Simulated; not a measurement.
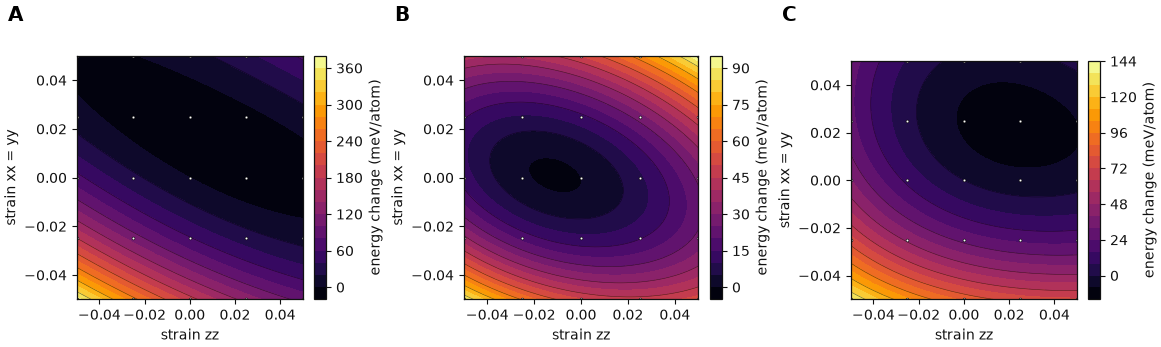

Each panel shows the map of the energy change over strain zz and strain xx = yy for one of these solids: CsPbBr₃, Pm-3m (No. 221), 40.5 Å³/atom; Pd, Fm-3m (No. 225), 14.7 Å³/atom; Y, P6_3/mmc (No. 194), 33.2 Å³/atom.

How it was computed, with an electronic-structure code: biaxial strain in the xy plane and strain along z of a crystal, fractional coordinates fixed, by plane-wave density functional theory with PAW datasets, free energies less that of the undisturbed cell, pressure positive in compression. Level: PBE, no spin polarisation.

> Match the panels to the solids.

A is Pd (energy change from −13 meV/atom to 368 meV/atom); B is Y (energy change from 0.00 meV/atom to 94.41 meV/atom); C is CsPbBr₃ (energy change from −12 meV/atom to 137 meV/atom).

For CsPbBr₃, limits of the calculation: reference crystal is not relaxed.

For Pd, limits of the calculation: reference crystal is not relaxed.

For Y, limits of the calculation: reference crystal is not relaxed.

Timing: 71 of the runs behind this (PBE single point) took 2.5 to 18 s of wall time each (median 7.8 s), on one thread of Arm Neoverse V1. The hosts were shared, so the times are rough. The program was a development build.
